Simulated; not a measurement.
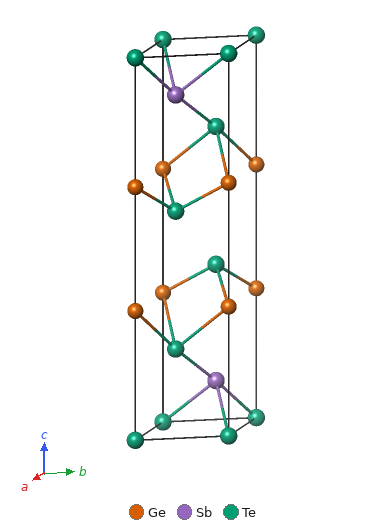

View slightly off an axis, drawn as a ball-and-stick model. The parallelepiped is the conventional unit cell. Cell: a = 4.20 Å, b = 4.20 Å, c = 17.11 Å, α = 90.00°, β = 90.00°, γ = 120.00°.

Its origin is a structure listed in the Materials Project. Earlier steps of the study, as a rule a relaxation of our own, may have changed the cell and positions, so they can lie some per cent off the listed ones. A calculation with the program used it as input.

Q: What is this?

A: The stoichiometry is Ge2Sb2Te5. The atoms follow space group P-3m1 (No. 164); the Bravais lattice is primitive hexagonal. Content of the cell: 2 Ge, 2 Sb, 5 Te (Z = 1). Ge bonds to six Te in a distorted octahedral arrangement at about 2.8 to 3.2 Å. Around each Sb lie six Te in an octahedral arrangement at about 3.0 to 3.1 Å. Te takes three kinds of site: 1a with six Sb in a distorted octahedral arrangement at about 3.1 Å; 2d with three Ge and three Sb in a distorted octahedral arrangement (about 3.2 Å to Ge, 3.0 Å to Sb); 2d with three Ge in a trigonal pyramidal arrangement at about 2.8 Å. The contacts within bonding distance build Ge2Sb2Te5 layers parallel to (001).

Setup: DFT PBEsol, scalar-relativistic, plane waves, PAW; a kinetic-energy cutoff of 420 eV, k-grid 12×12×2, Gaussian smearing of 0.1 eV, no spin polarisation.

Q: What is the band gap, if any?

A: No gap: in this calculation bands cross the Fermi level.

Q: What charge does Bader's analysis assign to each element?

A: Ge +0.30 e; Sb +0.48 e; Te -0.42 to -0.27 e.

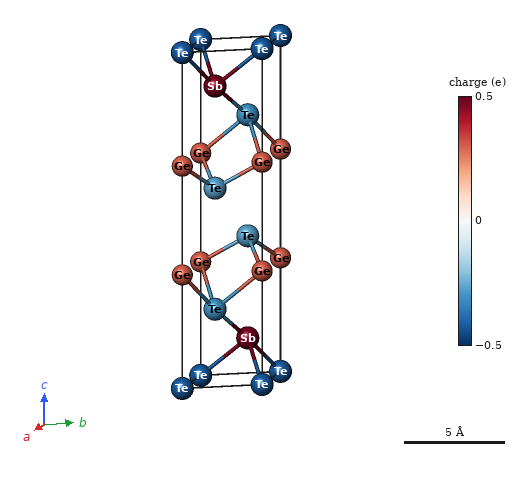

The atoms coloured by those charges. The run's cell of 9 atoms is drawn.

Q: Is the structure relaxed at this level of theory?

A: Yes. All forces vanish to within 0.01 eV/Å. The pressure is 0.0 GPa, close to zero.

A run of the PBEsol single point behind this (9 atoms in its input) took 2.5 min of wall time on 2 threads of Arm Neoverse V2, with a peak memory of 1.8 GiB. Command: `dft run input.yaml --threads 2 --pin off --max-ram 5120MiB --backend cpu --events-out ev --progress --plain --runs-dir out`. The host was shared with other jobs. The program was a development build.
